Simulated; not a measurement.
A series of calculations on AlN

### Relaxation

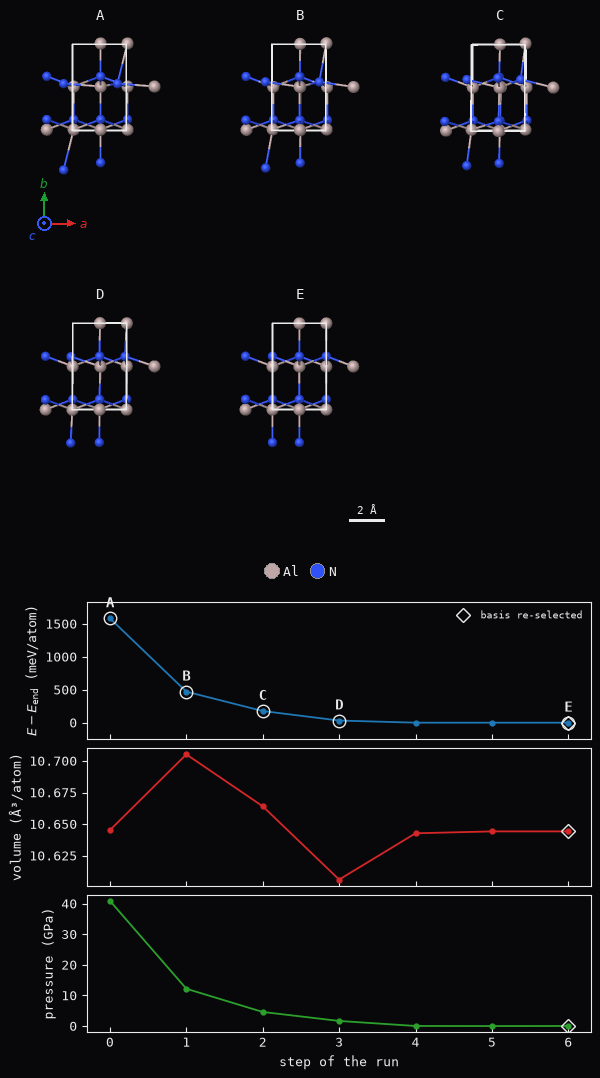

Frames of a relaxation of a crystal of AlN (set up in P1), marked on the history of the run. Style: ball-and-stick. Shown: the cell of the calculation, along the c axis.

The calculation used DFT PBE, scalar-relativistic, plane waves, PAW. (plane-wave cutoff 420 eV; k-point mesh 8 × 4 × 4; occupations gaussian; smearing width 0.05 eV; no spin polarisation; cell and atoms relaxed; force threshold 0.01 eV/Å; at most 80 steps)

Q: What happens along the run?

A: The energy falls by 1583 meV per atom in 5 accepted moves (6 points after the start). Largest force component: 49 eV/Å at the start, 0.00076 eV/Å at the end. The pressure goes from 40.91 to 0.02 GPa. The SCF was repeated once at an unchanged geometry on a basis and grid sized afresh for the cell, which shifted the energy by less than 0.05 meV per atom at most. The atom that moves furthest is an N atom (0.66 Å roughly along [3 2 −1]). By element the largest moves are N 0.66 Å, Al 0.09 Å. The cell stays as it was. Some distances before and after: Al–N 1.219 → 1.902 Å, Al–N 2.419 → 1.914 Å, Al–N 2.271 → 1.902 Å, Al–N 2.095 → 1.902 Å. Bond angles that change, for instance: Al–N–Al 140.2° → 110.7°, Al–N–Al 82.4° → 108.2°, Al–N–Al 86.2° → 108.2°. The space group (tolerance 0.01 Å) goes from P1 (No. 1) to P6_3mc (No. 186). Energy changes below include the shifts from bases selected anew. From step 0 to 1: an N atom moves most (0.19 Å), volume +0.6 %, energy −1112 meV per atom. From step 1 to 2: an N atom moves most (0.20 Å), volume −0.4 %, energy −294 meV per atom. From step 2 to 3: an N atom moves most (0.20 Å), volume −0.5 %, energy −144 meV per atom. From step 3 to 6: an N atom moves most (0.11 Å), volume +0.4 %, energy −32.6 meV per atom.

```json
{"step": "0", "E − E(0), meV/atom": "0.00", "largest force component, eV/Å": "49.2486", "pressure, GPa": "40.91", "volume, Å³/atom": "10.645", "note": ""}
{"step": "1", "E − E(0), meV/atom": "-1112.49", "largest force component, eV/Å": "16.7628", "pressure, GPa": "12.19", "volume, Å³/atom": "10.705", "note": ""}
{"step": "2", "E − E(0), meV/atom": "-1406.42", "largest force component, eV/Å": "8.0945", "pressure, GPa": "4.61", "volume, Å³/atom": "10.664", "note": ""}
{"step": "3", "E − E(0), meV/atom": "-1550.78", "largest force component, eV/Å": "2.8640", "pressure, GPa": "1.67", "volume, Å³/atom": "10.606", "note": ""}
{"step": "4", "E − E(0), meV/atom": "-1583.34", "largest force component, eV/Å": "0.0332", "pressure, GPa": "0.03", "volume, Å³/atom": "10.643", "note": ""}
{"step": "5", "E − E(0), meV/atom": "-1583.35", "largest force component, eV/Å": "0.0008", "pressure, GPa": "0.00", "volume, Å³/atom": "10.644", "note": ""}
{"step": "6", "E − E(0), meV/atom": "-1583.35", "largest force component, eV/Å": "0.0008", "pressure, GPa": "0.02", "volume, Å³/atom": "10.644", "note": "same geometry, new basis"}
```

### Relaxation

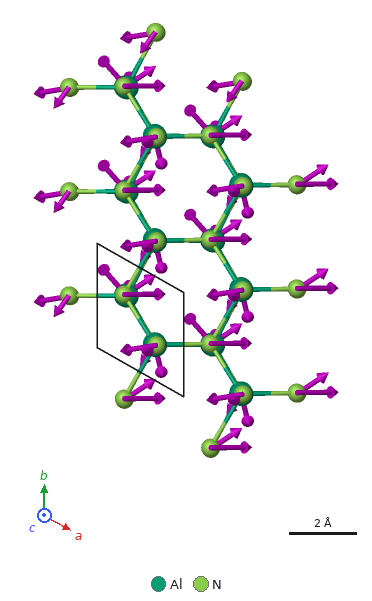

A relaxation of crystalline AlN (set up in P1). The starting structure is drawn; purple arrows show the displacements (the part carried along by the change of the cell is left out), 20 times their true length.

Style: ball-and-stick. Shown: the cell of the calculation, repeated 2 × 3 × 1 with one cell outlined, along the c axis.

Case: all atoms moved at random, sigma 0.05 Å for each component, cell strained at random, sigma 0.03; relaxed back.

These are results of an electronic-structure code, DFT PBE, scalar-relativistic, plane waves, PAW, not measurements. Settings: plane-wave cutoff 420 eV; k-point mesh 12 × 12 × 2; occupations gaussian; smearing width 0.05 eV; no spin polarisation; cell and atoms relaxed; force threshold 0.01 eV/Å; at most 80 steps.

### Which element moves most?

Aluminium: up to 0.14 Å, against 0.08 Å for nitrogen.

### What did the optimiser do to the structure, and how much energy did it gain?

The energy falls by 182 meV per atom in 5 accepted moves (7 points after the start). The largest force component goes from 3.6 to 0.00075 eV/Å. The pressure goes from 9.94 to 0.00 GPa. At 2 points the geometry stayed and the basis and grid were re-selected for the new cell (energy shift of 2.0 meV per atom at most each time). The atom that moves furthest relative to the cell is an Al atom (0.14 Å along [−2 1 −2]). By element the largest moves are Al 0.14 Å, N 0.08 Å. The drawn cell changes as follows: a 3.000 → 3.130 Å (+4.3 %), b 3.141 → 3.130 Å (−0.3 %), c 10.165 → 10.036 Å (−1.3 %), α 90.1° → 90.0°, β 93.3° → 90.0°, γ 119.5° → 120.0°; the volume changes by +2.4 %. Near-neighbour distances that change, for instance: Al–N 2.101 → 1.915 Å, Al–N 1.745 → 1.903 Å, Al–N 2.066 → 1.915 Å, Al–N 2.046 → 1.902 Å. Among the angles between lasting bonds that change: N–Al–N 117.5° → 108.2°, Al–N–Al 99.0° → 108.2°, Al–N–Al 100.6° → 108.2°. The space group (tolerance 0.01 Å) goes from P1 (No. 1) to P6_3mc (No. 186).

### Scan

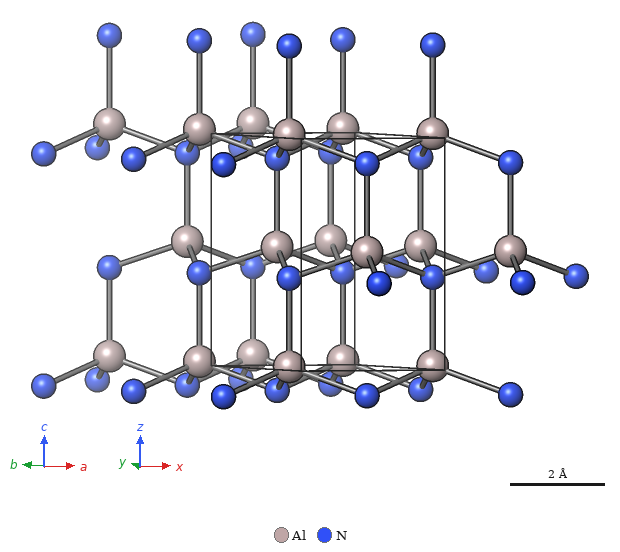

A scan of solid AlN (P6_3mc): Al1 (one in each cell of 4 atoms) is moved over the plane of the Cartesian directions x and z, all else fixed. The picture shows the reference cell. A ball-and-stick model of the cell of the calculation, repeated 2 × 3 × 1 with one cell outlined, seen nearly along the normal of the scanned plane.

Theory: DFT r2SCAN, scalar-relativistic, plane waves, PAW. Settings: plane-wave cutoff 500 eV; k-point mesh 12 × 12 × 6; occupations gaussian; smearing width 0.05 eV; no spin polarisation. Energies (free energies at the smearing named) are counted from the relaxed crystal.

```
CELL_PARAMETERS angstrom
3.10667 0.00000 0.00000
-1.55333 2.69045 0.00000
0.00000 0.00000 4.97840
ATOMIC_POSITIONS crystal
Al 0.33333 0.66667 0.00169
Al 0.66667 0.33333 0.50169
N 0.33333 0.66667 0.38331
N 0.66667 0.33333 0.88331
```

**What energies does the calculation give on a grid with rows −0.450, −0.225, 0.000, 0.225, 0.450 and columns −0.450, −0.225, 0.000, 0.225, 0.450 (displacement along x (Å); displacement along z (Å))?**

Rows: displacement along x (Å); columns: displacement along z (Å); values in eV/cell.

```csv
,−0.450,−0.225,0.000,0.225,0.450
−0.450,4.52,3.13,1.91,1.77,3.92
−0.225,1.93,1.02,0.43,0.97,4.02
0.000,1.21,0.42,0.00,0.75,4.12
0.225,1.93,1.02,0.43,0.97,4.02
0.450,4.52,3.13,1.91,1.77,3.92
```

In pairs of (displacement along x (Å); displacement along z (Å)): the lowest computed point lies at (0.000, 0.000) (0.00 eV/cell), the highest at (−0.450, −0.450), (0.450, −0.450) (4.52 eV/cell).

### Energy map

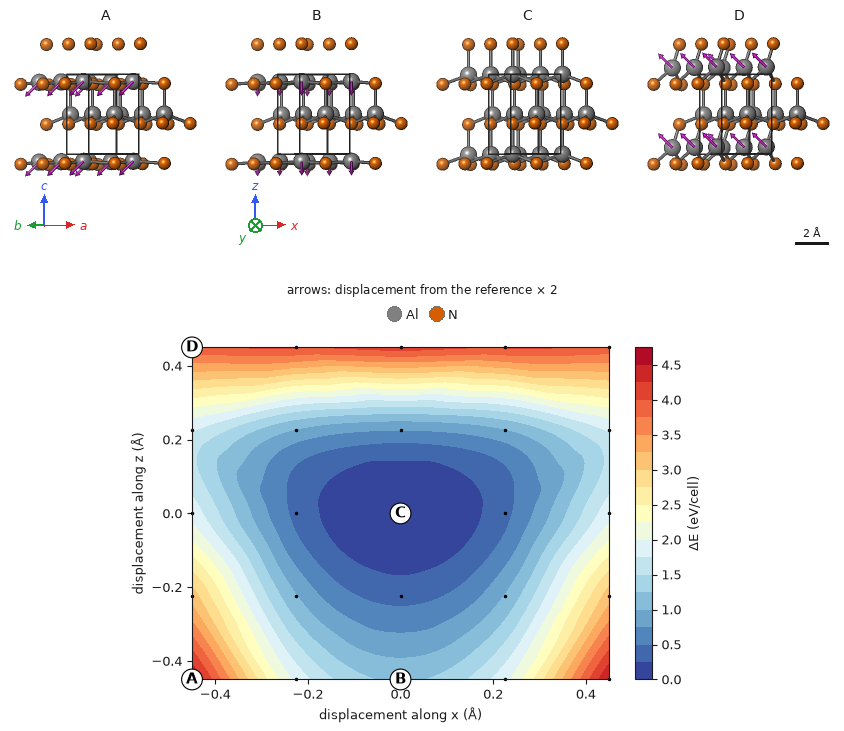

Energy scan for solid AlN (P6_3mc), in which an Al atom (one in each cell of 4 atoms) is moved over the plane of the Cartesian directions x and z, all else fixed. The map is interpolated between the computed points (dots). The lettered frames are marked on it. Style: ball-and-stick. Shown: the cell of the calculation, repeated 2 × 3 × 1 with one cell outlined, nearly along the normal of the scanned plane. Purple arrows: displacements from the reference.

The calculation used DFT r2SCAN, scalar-relativistic, plane waves, PAW. Set-up: plane-wave cutoff 500 eV; k-point mesh 12 × 12 × 6; occupations gaussian; smearing width 0.05 eV; no spin polarisation. Energies (free energies at the smearing named) are counted from the relaxed crystal.

What does the map show?

Answer. In pairs of (displacement along x (Å); displacement along z (Å)): the lowest computed point lies at (0.000, 0.000) (0.00 eV/cell), the highest at (−0.450, −0.450), (0.450, −0.450) (4.52 eV/cell). The frames lie at A (−0.450, −0.450): 4.52 eV/cell, B (0.000, −0.450): 1.21 eV/cell, C (0.000, 0.000): 0.00 eV/cell, D (−0.450, 0.450): 3.92 eV/cell.

The computed points:

Rows: displacement along x (Å); columns: displacement along z (Å); values in eV/cell.

|  | −0.450 | −0.225 | 0.000 | 0.225 | 0.450 |
| --- | --- | --- | --- | --- | --- |
| −0.450 | 4.52 | 3.13 | 1.91 | 1.77 | 3.92 |
| −0.225 | 1.93 | 1.02 | 0.43 | 0.97 | 4.02 |
| 0.000 | 1.21 | 0.42 | 0.00 | 0.75 | 4.12 |
| 0.225 | 1.93 | 1.02 | 0.43 | 0.97 | 4.02 |
| 0.450 | 4.52 | 3.13 | 1.91 | 1.77 | 3.92 |

Wall-clock times, where recorded: r2SCAN single point (15 runs, 4 atoms), 5.6 to 32 s each on 2 threads; PBE cell relaxation (2 runs, 8 atoms), 1.8 to 4 min each on one thread. They ran on Arm Neoverse V2. Launch command of the longest: `dft run input.yaml --threads 1 --pin off --max-ram 2560MiB --backend cpu --events-out ev --progress --plain --runs-dir out`. The times give a sense of scale, and aren't a controlled comparison. The hosts were shared, so the times are rough. The program was a development build.
